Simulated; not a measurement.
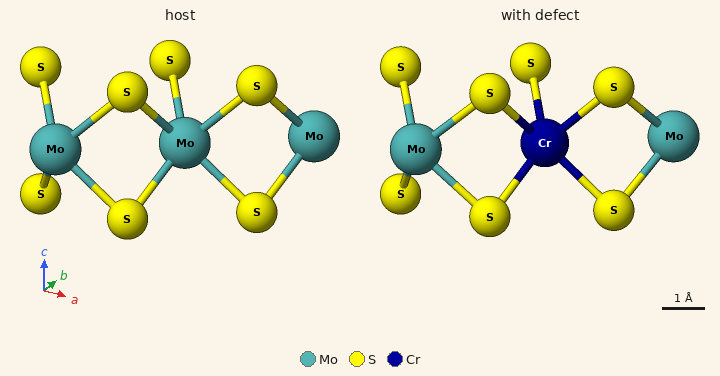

Left: perfect MoS2. Right: the same region with one point defect, after relaxing the atoms in a supercell of 36 sites. The picture is a ball-and-stick view of the atoms within 4.6 Å of one point, in a slice 3.4 Å thick across the line of sight, seen slightly off an axis.

Method: DFT PBE+D3(BJ), scalar-relativistic, plane waves, PAW. Settings: plane-wave cutoff 420 eV; k-point mesh 2 × 2 × 2; occupations gaussian; smearing width 0.01 eV; mesh shifted by (0.5, 0.5, 0.5); collinear spin. The cell is small and the k-mesh coarse, so the numbers are rough. The axes drawn are those of the host's conventional cell.

Which defect is it?

A molybdenum atom is replaced by chromium.

The charge state of the cell is 0.

How does the lattice respond?

In the host the Mo atom has 6 S at 2.40 Å; the Cr atom ends with 6 S at 2.31 Å. Of the host's atoms, a sulfur atom moves furthest from its site, by 0.09 Å. The cell ends without a net magnetic moment. Relaxing the atoms from the host's sites lowers the energy by 0.27 eV. At a tolerance of 0.02 Å the relaxed supercell has space group R32.

Wall-clock times with 36 atoms in the input, where recorded: PBE+D3(BJ) single point, 5.1 s; PBE+D3(BJ) relaxation, 68 s. They ran on 4 threads of AMD EPYC 9R45 (Zen 5). The times give a sense of scale, and aren't a controlled comparison. The machines were shared with other jobs. The program was a development build.
